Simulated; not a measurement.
CePd3

Input

```
crystal:
  lattice:
    - [4.13870895, 0.0, 0.0]
    - [0.0, 4.13870895, 0.0]
    - [0.0, 0.0, 4.13870895]
  atoms:
    - { symbol: Ce, position: [0.0, 0.0, 0.0] }
    - { symbol: Pd, position: [0.5, 0.5, 0.0] }
    - { symbol: Pd, position: [0.0, 0.5, 0.5] }
    - { symbol: Pd, position: [0.5, 0.0, 0.5] }
hamiltonian:
  xc: pbesol
  pseudopotentials: { kind: paw }
kpoints:
  mp_grid: { grid: [7, 7, 7] }
scf:
  occupations: { method: fermi_dirac, width: 0.05 }
output:
  forces: true
  stress: true
  eigenvalues: true
  write_density: true
  write_potential: true
  elf: true
  volumetric_format: npy
```

Launched as:

```sh
dft run input.yaml --threads 2 --pin off --max-ram 5632MiB --backend cpu --events-out ev --progress --plain --runs-dir out
```

Below, planes, directions and counts refer to the conventional cell (a = 4.14 Å, b = 4.14 Å, c = 4.14 Å, α = 90.00°, β = 90.00°, γ = 90.00°).

Space group Pm-3m; a structure from a database of computed crystals, not necessarily the ambient phase; computed pressure about −5 GPa in this cell; no Hubbard U on the f states and no spin–orbit coupling.

Level of theory: Kohn-Sham DFT of a periodic cell, PBEsol, built-in PAW.

> What can the converged valence pseudo-density and electron localisation function tell about the bonding?

Ce–Pd (2.93 Å): the density is about 0.25 e/Å³ at the midpoint; the ELF is about 0.15 at the midpoint (no shared electron pair shows on this line).

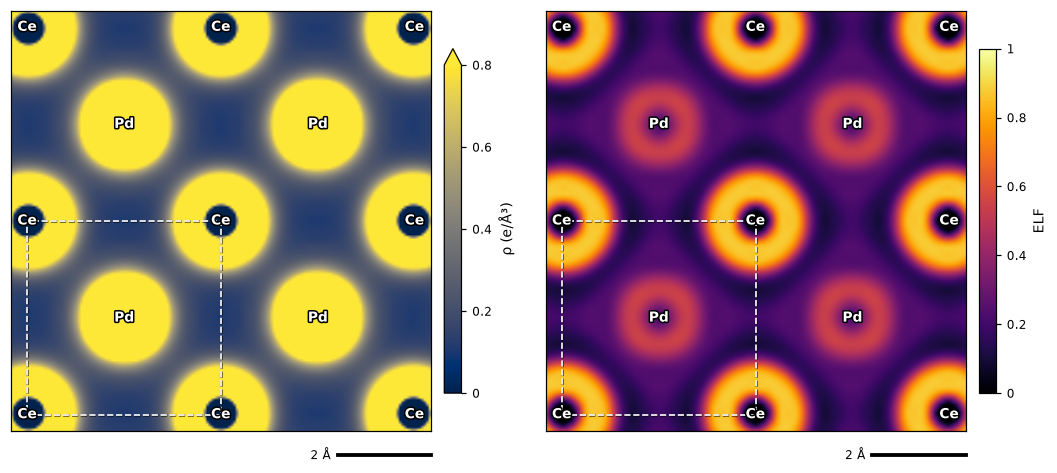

Computed valence pseudo-density and electron localisation function on the (001) plane of the conventional cell, in this order. 

Core electrons are frozen (PAW), and the valence fields are smoothed inside the atomic spheres.

Cost: the PBEsol single point behind this (4 atoms in its input) took 3 s of wall time on 2 threads of Arm Neoverse V1, with a peak memory of 0.38 GiB. The host was shared, and the program was a development build.
